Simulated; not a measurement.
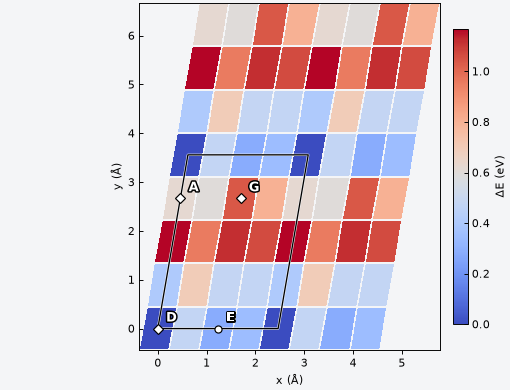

Cu on a C(111) slab cut from the Fmmm phase, its upper half relaxed before the scan (24 atoms of substrate and one adsorbate in a 2 × 2 cell). Cu is moved over the surface cell at a fixed height above a rigid substrate; the origin of the map has the adsorbate above C21; the height is held at 2.50 Å. Places are given modulo a cell vector. The map is drawn in real space over the plane of the surface. The scan uses a 4 × 4 grid. Places are given in fractions of the 1 × 1 surface cell. Energies: eV, counted from the lowest grid point. Energies and slopes of some neighbouring points disagree (a jump in structure or state, or too coarse a mesh). The magnetic moment jumps between some neighbouring points. At a fixed height the lowest place need not be the adsorption site. The calculation used DFT PBE+D3(BJ), scalar-relativistic, plane waves, PAW. Settings: cutoff 420 eV, k-mesh 6×4×1, gaussian smearing 0.05 eV, spin-polarised.

Drawn: one coloured cell a grid point, the outline of one cell of the 2 × 2 shown, lettered points.

**Rank the lettered points by energy, lowest first.**

D (0.00 eV), E (0.28 eV), A (0.62 eV), G (1.04 eV).

PAW datasets: the set soft_1.

A run of the calculation behind this (25 atoms in its input) needed 69 min of wall time on 4 threads of Arm Neoverse V1. Command: `dft run input.yaml --threads 4 --pin off --max-ram 12288MiB --backend cpu --events-out ev --progress --plain --runs-dir out`. The host was shared, and the program was a development build.
